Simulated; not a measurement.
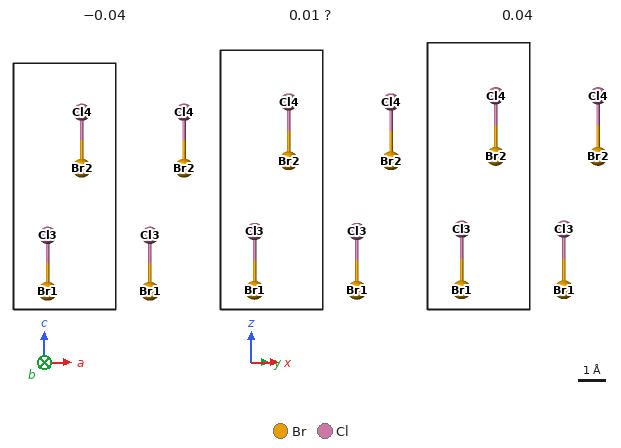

A scan of solid BrCl (P6_3mc): the cell is strained along z alone, with the atoms kept at their fractional coordinates. x, y and z are the Cartesian axes of the input. Style: ball-and-stick. Shown: the cell of the calculation, repeated 2 × 1 × 1 with one cell outlined, along the b axis.

All numbers below come from an electronic-structure code, DFT PBEsol, scalar-relativistic, plane waves, PAW. Set-up: plane-wave cutoff 420 eV; k-point mesh 9 × 9 × 4; occupations gaussian; smearing width 0.05 eV; no spin polarisation. Energies (free energies at the smearing named) are counted from the cell as listed in its source, which wasn't relaxed.

```
strain  E − E(ref) (meV/atom)
−0.040                   20.8
−0.020                    0.9
 0.000                    0.0
 0.010                      ?
 0.030                   27.1
 0.040                   42.3
```

### Estimate the missing energy from the other rows, and compare with the calculation.

A straight line between the two neighbours gives 9.0 meV/atom. A cubic through the four nearest rows (−0.020, 0.000, 0.030, 0.040) gives, with Lagrange weights, (−0.1000)(0.9) + (0.7500)(0.0) + (0.6000)(27.1) + (−0.2500)(42.3) = 5.6 meV/atom. The calculation gives 5.6 meV/atom, so the cubic is right to the digits shown and the straight line 3.4 meV/atom too high, as the curve bends upwards here.

The whole profile:

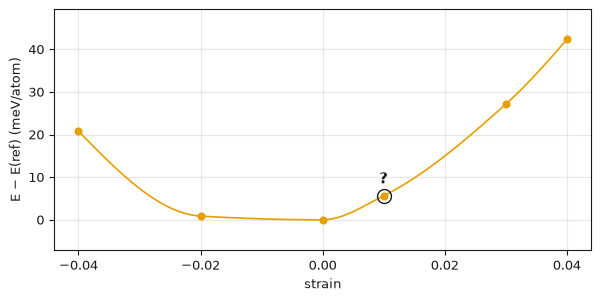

Time and hardware: 6 of the runs behind this (PBEsol single point; inputs of 4 atoms) needed 17 to 23 s of wall time each (median 19 s), on one thread (processor not recorded). The program was a development build.
